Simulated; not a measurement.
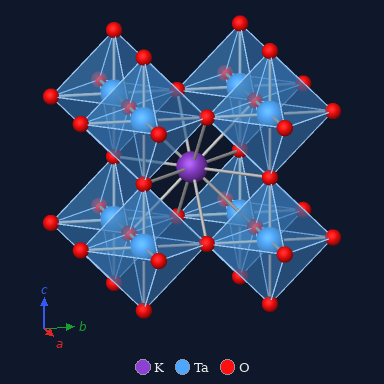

System: KTaO₃, space group Pm-3m (No. 221). The picture shows the cell.

Structure:
```xyz
5
Lattice="3.9883 0.0000 0.0000 0.0000 3.9883 0.0000 0.0000 0.0000 3.9883" Properties=species:S:1:pos:R:3 pbc="T T T"
K     1.9942    1.9942    1.9942
Ta    0.0000    0.0000    0.0000
O     1.9942    0.0000    0.0000
O     0.0000    1.9942    0.0000
O     0.0000    0.0000    1.9942
```

Method: biaxial strain in the xy plane and strain along z of a crystal, fractional coordinates fixed, by plane-wave density functional theory with PAW datasets, free energies less that of the undisturbed cell, pressure positive in compression. Level: r2SCAN, no spin polarisation.

wave cutoff 500 eV; k mesh 6×6×6; occupations Gaussian; smearing width 0.05 eV; k shift (0, 0, 0) (mesh steps); start as given.

Predict the map of the energy change and pressure over strain zz and strain xx = yy. The grid: strain zz −0.05, −0.025, 0, 0.025, 0.05 ; strain xx = yy −0.05, −0.025, 0, 0.025, 0.05.

At the origin the energy is lower than all eight neighbouring grid points, so a minimum lies at or close to the given structure. The energy change is least, 0 meV/atom, at strain zz of 0 and strain xx = yy of 0, and largest, 226 meV/atom, at strain zz of −0.05 and strain xx = yy of −0.05. Near the origin the softest direction lies along strain zz, turned by about 14° so that strain xx = yy takes the opposite sign; the curvature across the valley is 2.7 times that along it. The pressure is least, −21.95 GPa, at strain zz of 0.05 and strain xx = yy of 0.05, and largest, 45.57 GPa, at strain zz of −0.05 and strain xx = yy of −0.05.

Energy change (meV/atom); rows strain xx = yy, columns strain zz:
```json
{"": "-0.05", "-0.05": "226", "-0.025": "163", "0": "132", "0.025": "124", "0.05": "136"}
{"": "-0.025", "-0.05": "105", "-0.025": "53", "0": "31", "0.025": "32", "0.05": "52"}
{"": "0", "-0.05": "56", "-0.025": "13", "0": "0", "0.025": "10", "0.05": "38"}
{"": "0.025", "-0.05": "63", "-0.025": "29", "0": "24", "0.025": "41", "0.05": "76"}
{"": "0.05", "-0.05": "113", "-0.025": "87", "0": "89", "0.025": "114", "0.05": "155"}
```

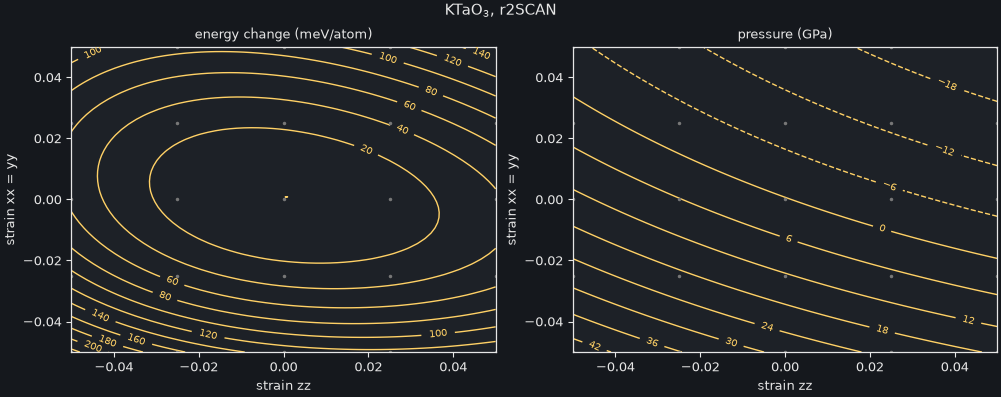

Note: reference crystal is not relaxed.

Timing: 25 of the runs behind this (r2SCAN single point; inputs of 5 atoms) took 2.8 to 9.4 s of wall time each (median 6.7 s), on one thread of Arm Neoverse V1 or virtual AMD Turin (Zen 5). Launch command: `dft run input.yaml --threads 1 --pin off --max-ram 2560MiB --backend cpu --events-out ev --progress --plain --runs-dir out`. The hosts were shared, and the program was a development build.
